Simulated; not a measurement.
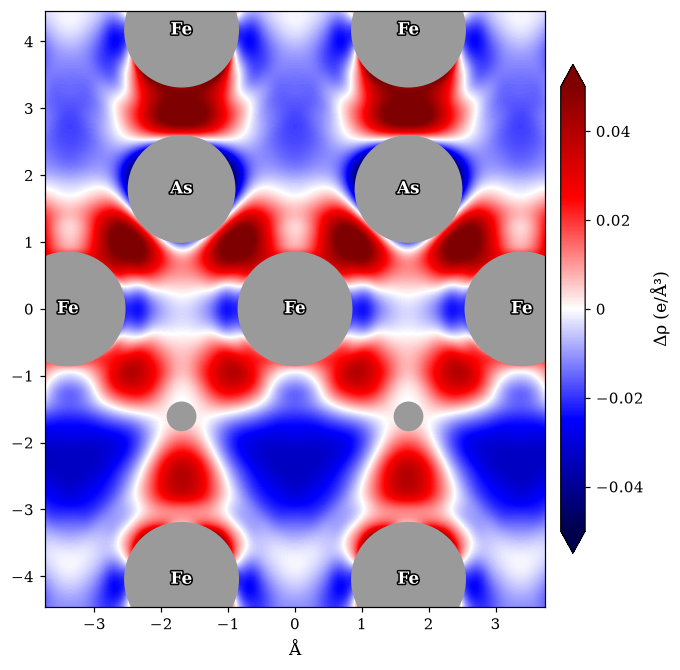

Figure. FeAs. Density of the crystal less the sum of free-atom densities: a map on the (101) plane of the conventional cell, with grey discs over the atomic cores. Cores are masked to 0.9 Å (Fe) and 0.8 Å (As).

Space group P2_1/m; not relaxed (largest force 0.4 eV/Å); the calculation finds a residual pressure of about −8 GPa at this fixed cell; spin-polarised. Net moment 3.8 μB in the 8-atom cell of the calculation; not all magnetic orders were tried. Another magnetic order may lie lower. The cell comes from a database of computed structures, not from a measurement.

Method: DFT PBE, scalar-relativistic, plane waves, PAW.

In a PAW calculation such maps are meaningful between the atoms, not at the nuclei.

What does the deformation density say about the bonding?

As–Fe (2.39 Å): Δρ is +0.06 e/Å³ at the midpoint.
Fe–Fe (2.83 Å): Δρ is +0.016 e/Å³ at the midpoint (this contact isn't in the plane drawn).
As–As (2.91 Å): Δρ is about zero at the midpoint (this contact isn't in the plane drawn).
Over the whole cell, outside the masked cores, the largest gain, 0.07 e/Å³, lies 1.2 Å from an arsenic nucleus and 1.3 Å from an iron one, and the largest loss lies at the edge of the masked core of As.
In all about 0.18 e an atom is rearranged against the free atoms.
Bader charges: Fe +0.32 and As −0.32 e.

Metal or insulator at this level?

It is a metal at this level of theory.

The SCF state may not be the lowest one: other magnetic or orbital orders weren't excluded.

The run behind this (8 atoms in its input) took 7.5 min of wall time on 2 threads of Arm Neoverse N1, with a peak memory of 1.6 GiB. Command: `dft run input.yaml --threads 2 --pin off --max-ram 4096MiB --backend cpu --events-out ev --progress --plain --runs-dir out`. The host was shared, and the program was a development build.
